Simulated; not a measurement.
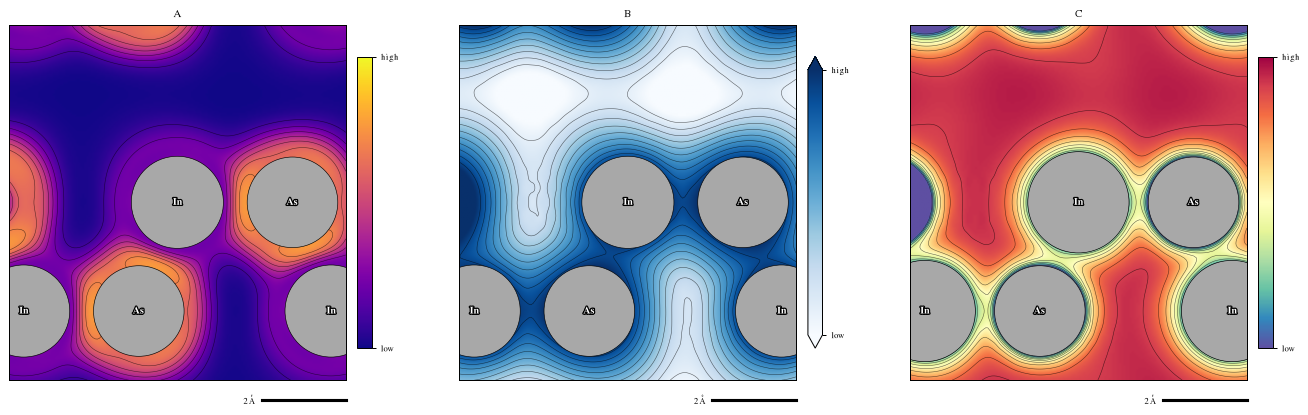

InAs: 3 fields on the (110) plane of the conventional cell, with unlabelled colour scales. Grey discs cover the atomic cores.

Space group P6₃mc; a point of a scan over the structure, not its minimum; a structure from a database of computed crystals, not necessarily the ambient phase; computed pressure about −3 GPa in this cell; PAW files of the earlier set (soft_1).

Computed with an electronic-structure code, DFT PBE, scalar-relativistic, plane waves, PAW.

```
In As
1.0
     4.46710    0.00000    0.00000
    -2.23355    3.86862    0.00000
     0.00000    0.00000    7.29260
In As
2 2
Direct
  0.66667 0.33333 0.50049
  0.33333 0.66667 0.00049
  0.66667 0.33333 0.87501
  0.33333 0.66667 0.37501
```

Q: The panels show electron localisation function, electrostatic potential energy of an electron and valence pseudo-density in some order. Assign them.

A: Panel A: electron localisation function. Panel B: valence pseudo-density. Panel C: electrostatic potential energy of an electron (low next to the atoms, rising into the space between them). From the grid: In–As (2.73 Å): ρ at the midpoint is about 0.35 e/Å³; the ELF peaks at about 0.75 between the atoms.

Run time: the PBE single point behind this (4 atoms in its input) needed 39 s on 2 threads of Arm Neoverse N1, with a peak memory of 0.51 GiB. The command was `dft run input.yaml --threads 2 --pin off --max-ram 4096MiB --backend cpu --events-out ev --progress --plain --runs-dir out`. The host was shared with other jobs. The program was a development build.
